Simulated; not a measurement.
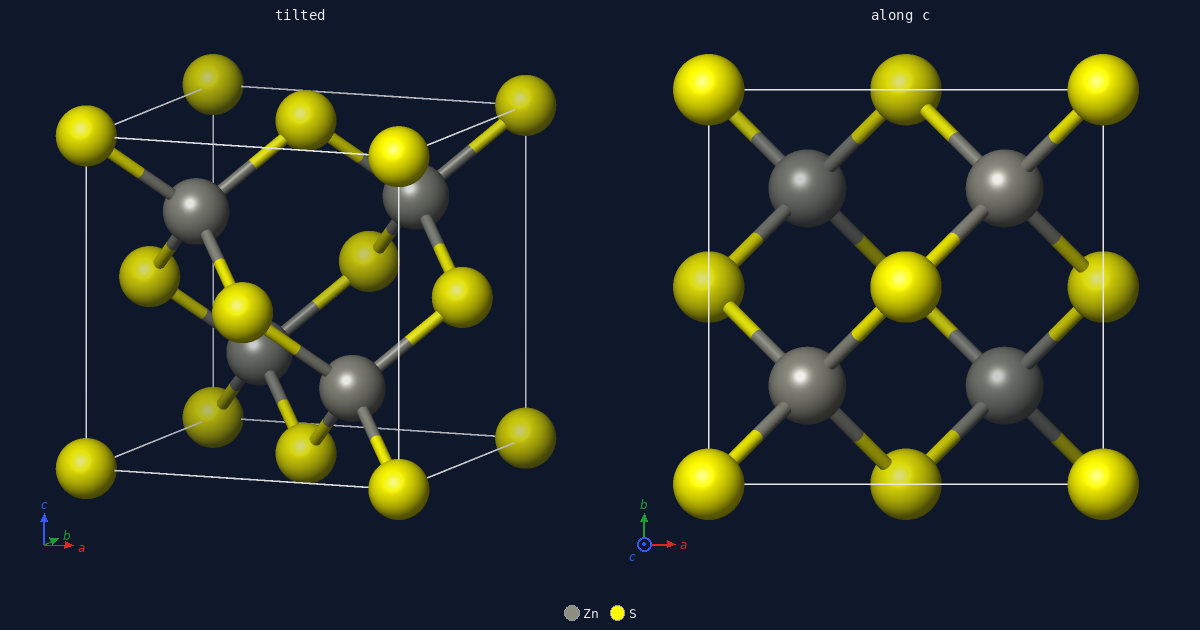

Ball-and-stick model, viewed slightly off an axis and along the c axis. One conventional unit cell is framed, with atoms on its boundary repeated. Cell: a = 5.44 Å, b = 5.44 Å, c = 5.44 Å, α = 90.00°, β = 90.00°, γ = 90.00°.

Starting structure: a structure as deposited in the Crystallography Open Database. Earlier steps of the study may have refined or changed the cell and positions. A calculation with the program used it as input.

Q: Describe the arrangement of the atoms.

A: The formula is ZnS. It belongs to space group F-43m (No. 216) and has a face-centred cubic lattice. This arrangement goes by the name zinc blende (sphalerite type). There are 8 atoms in the cell: 4 Zn, 4 S. The Zn atoms are each bonded to four S in a tetrahedral arrangement at about 2.4 Å. Each S is bonded to four Zn in a tetrahedral arrangement at about 2.4 Å. The bonds build a three-dimensional framework.

Results below were computed with an electronic-structure code, DFT PBEsol, scalar-relativistic, plane waves, PAW; the settings were a 420 eV plane-wave basis, k-points about 0.20 Å⁻¹ apart, Gaussian smearing of 0.02 eV, no spin polarisation.

Q: Classify it as metallic or gapped, with the value.

A: A semiconductor at this level, with a gap of 1.88 eV, direct.

Q: What does a Bader analysis give?

A: Zn +0.86 e; S -0.86 e.

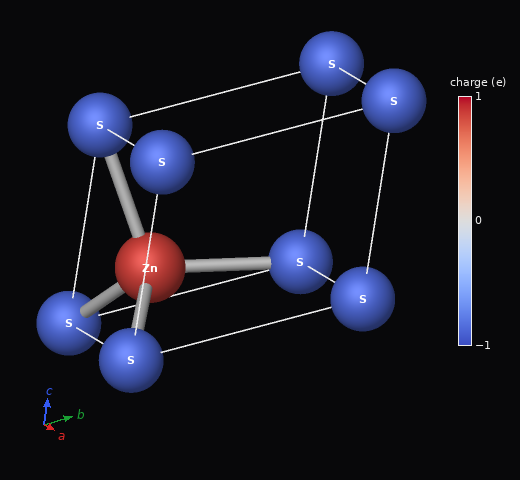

The atoms coloured by those charges. The run's cell of 2 atoms is drawn, so axes and origin can differ from the first picture.

Q: Is this an equilibrium geometry for the method given?

A: No. All forces vanish to within 0.01 eV/Å. The pressure is -3.4 GPa, so the cell would contract.

Time and hardware: a run of the PBEsol single point behind this (2 atoms in its input) took 26 s (wall time) on one thread of Intel Xeon Platinum 8488C (Sapphire Rapids), with a peak memory of 0.4 GiB. Launch command: `dft run input.yaml --threads 1 --pin off --max-ram 2560MiB --backend cpu --events-out ev --progress --plain --runs-dir out`. The host was shared, and the program was a development build.
